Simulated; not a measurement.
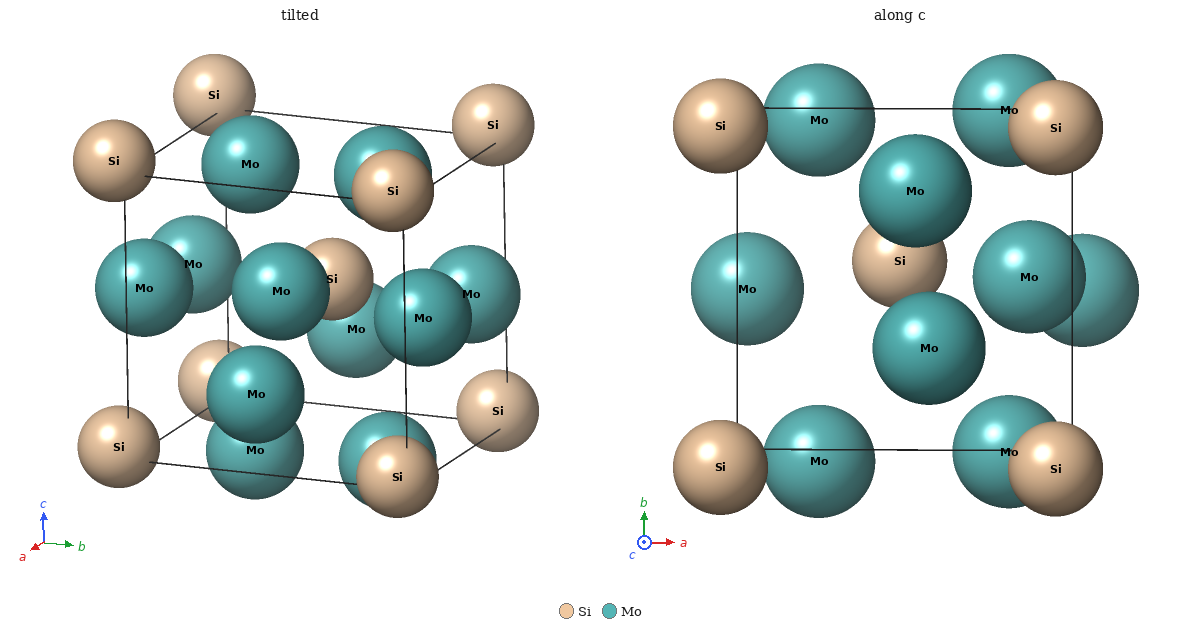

An orthographic spheres-only view of the structure, slightly off an axis and along the c axis. The parallelepiped is the simulation cell.

The input:
```yaml
crystal:
  lattice:
    - [4.8100868645, -0.0130579735, 0.1095839054]
    - [-0.0130579735, 4.896688976, -0.0491283617]
    - [0.1095839054, -0.0491283617, 4.9232730183]
  atoms:
    - { symbol: Si, position: [-0.0493902867, -0.0534733958, 0.0290395328] }
    - { symbol: Si, position: [0.4852800738, 0.5544642382, 0.5722390682] }
    - { symbol: Mo, position: [0.2436518542, -0.0346145733, 0.506497601] }
    - { symbol: Mo, position: [0.5324157983, 0.7594822361, -0.031556539] }
    - { symbol: Mo, position: [0.8116903905, -0.0036448261, 0.5586392399] }
    - { symbol: Mo, position: [0.573212492, 0.2984073965, -0.0332849931] }
    - { symbol: Mo, position: [-0.12775456, 0.5091620823, 0.6132645257] }
    - { symbol: Mo, position: [0.0308942379, 0.4702168421, 0.2851615645] }
basis:
  ecutwfc: 420
kpoints:
  mp_grid: { grid: [8, 8, 8] }
hamiltonian:
  xc: pbe
scf:
  occupations: { method: gaussian, width: 0.15 }
output:
  forces: true
  stress: true
  eigenvalues: true
```
Run as:
```sh
dft run input.yaml --threads 2 --pin off --max-ram 5120MiB --backend cpu --events-out ev --progress --plain --runs-dir out
```

Results below were computed with DFT PBE, scalar-relativistic, plane waves, PAW; the settings were wavefunction cutoff 420 eV, an 8×8×8 k-point mesh, Gaussian smearing of 0.15 eV, no spin polarisation.

### What is the band gap, if any?

A metal: bands cross the Fermi level.

### State the hydrostatic pressure.

The computed pressure is 73.9 GPa (compressed: it would expand). The stress isn't hydrostatic: its largest component is 90.2 GPa in size.

Its origin is a structure as deposited in the Crystallography Open Database. The cell was then strained or its atoms displaced on purpose. It went into a calculation with the program.

At this level of theory the cell isn't at rest (compressed, at 74 GPa and force components up to 23.5 eV/Å), so its distances can differ from those at equilibrium, the more so the softer the solid.

The PBE single point behind this (8 atoms in its input) took 2.6 min of wall time on 2 threads of AMD EPYC (Zen 3), with a peak memory of 1.3 GiB. The host was shared, so the time is rough. The program was a development build.
